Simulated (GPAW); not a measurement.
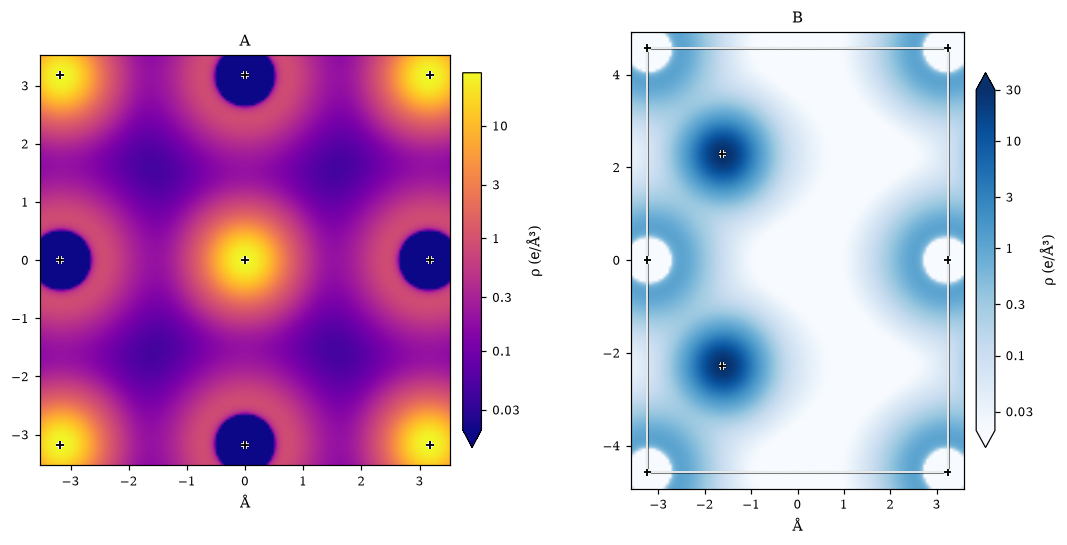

The valence electron density of 2 systems, each on a plane through atoms (crosses mark nuclei in the plane).

Theory: GPAW, Kohn-Sham DFT of a periodic cell, LDA, GPAW PAW data sets (gpaw-data 1.2.1).

System 1: HgTe, the (100) plane of the conventional cell. Space group Fm-3m; computed pressure about −8 GPa in this cell.

System 2: AgI, the (011) plane of the conventional cell. Space group F-43m.

```yaml
crystal:
  lattice:
    - [6.47300, 0.00000, 0.00000]
    - [0.00000, 0.00000, -6.47300]
    - [0.00000, 6.47300, 0.00000]
  atoms:
    - { symbol: I, position: [0.75000, 0.75000, 0.25000] }
    - { symbol: I, position: [0.25000, 0.75000, 0.75000] }
    - { symbol: I, position: [0.25000, 0.25000, 0.25000] }
    - { symbol: I, position: [0.75000, 0.25000, 0.75000] }
    - { symbol: Ag, position: [0.50000, 0.50000, 0.00000] }
    - { symbol: Ag, position: [0.00000, 0.50000, 0.50000] }
    - { symbol: Ag, position: [0.00000, 0.00000, 0.00000] }
    - { symbol: Ag, position: [0.50000, 0.00000, 0.50000] }
```

### Match each panel to its system.

Panel A is system 1, HgTe: the plane holds Hg and Te. Hg–Te (3.18 Å): ρ at the midpoint is about 0.2 e/Å³. Panel B is system 2, AgI: the plane holds I and Ag. Ag–I (2.80 Å): ρ at the midpoint is about 0.34 e/Å³.

Of two timed runs behind this (LDA single point; inputs of 2 atoms), the shorter took 14 s of wall time and the longer 19 s, on one thread of Arm Neoverse V1 or Arm Neoverse V2. The hosts were shared, so the times are rough.
